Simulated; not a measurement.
System: Si₂N₂O, space group Cmc2_1 (No. 36).

The given structure:
```
CELL_PARAMETERS angstrom
4.46026 -2.75882 0.00000
4.46026 2.75882 0.00000
0.00000 0.00000 4.86533
ATOMIC_POSITIONS crystal
Si 0.32755 0.02565 0.72893
Si 0.67245 0.97435 0.22893
Si 0.02565 0.32755 0.22893
Si 0.97435 0.67245 0.72893
N 0.34215 0.09422 0.38381
N 0.65785 0.90578 0.88381
N 0.09422 0.34215 0.88381
N 0.90578 0.65785 0.38381
O 0.21213 0.78787 0.78179
O 0.78787 0.21213 0.28179
```

Computed with an electronic-structure code: Born effective charges by linear response at the zone centre, in units of the proton charge, Cartesian axes of the given cell; DFT, PBEsol, plane waves, PAW. Level: PBEsol, no spin polarisation.

- periodic directions: 3
- potentials: PAW
- wave cutoff: 420 eV
- k mesh: 4×4×4

Describe the result: the mean Born effective charge of each atom. The cases: Si 1; Si 2; Si 3; Si 4; N 1; N 2; N 3; N 4; O 1; O 2.

Si 1, Si 2, Si 3 and Si 4 share the largest size, 3.33 e, and the charges add up to 0.00 e. O 1 and O 2 are equally anisotropic; for O 1: its diagonal components run from −3.50 to −1.20 e. The Born charge xx, in e, is 3.300 for Si 1, 3.300 for Si 2, 3.300 for Si 3, 3.300 for Si 4, −1.549 for N 1, −1.549 for N 2, −1.549 for N 3, −1.549 for N 4, −3.502 for O 1 and −3.502 for O 2. The Born charge zz, in e, is 3.415 for Si 1, 3.415 for Si 2, 3.415 for Si 3, 3.415 for Si 4, −2.788 for N 1, −2.788 for N 2, −2.788 for N 3, −2.788 for N 4, −1.255 for O 1 and −1.255 for O 2.

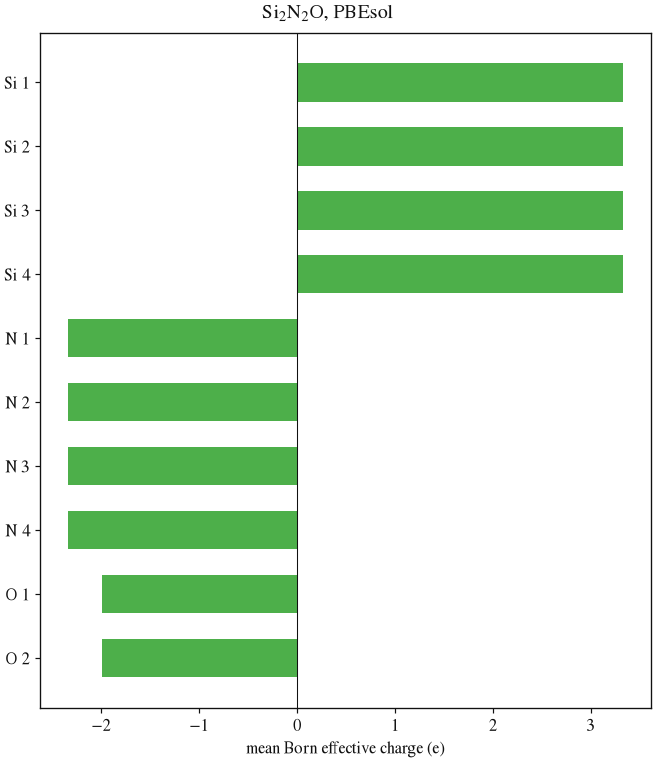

Run time: the PBEsol phonon run behind this took 23 s of wall time on 4 threads of AMD EPYC 9B45 (Zen 5), with a peak memory of 1.1 GiB. Command: `dft run input.yaml --threads 4 --pin off --max-ram 6451MiB --backend cpu --events-out ev --progress --plain --runs-dir out`. The host was shared with other jobs. The program was a development build.
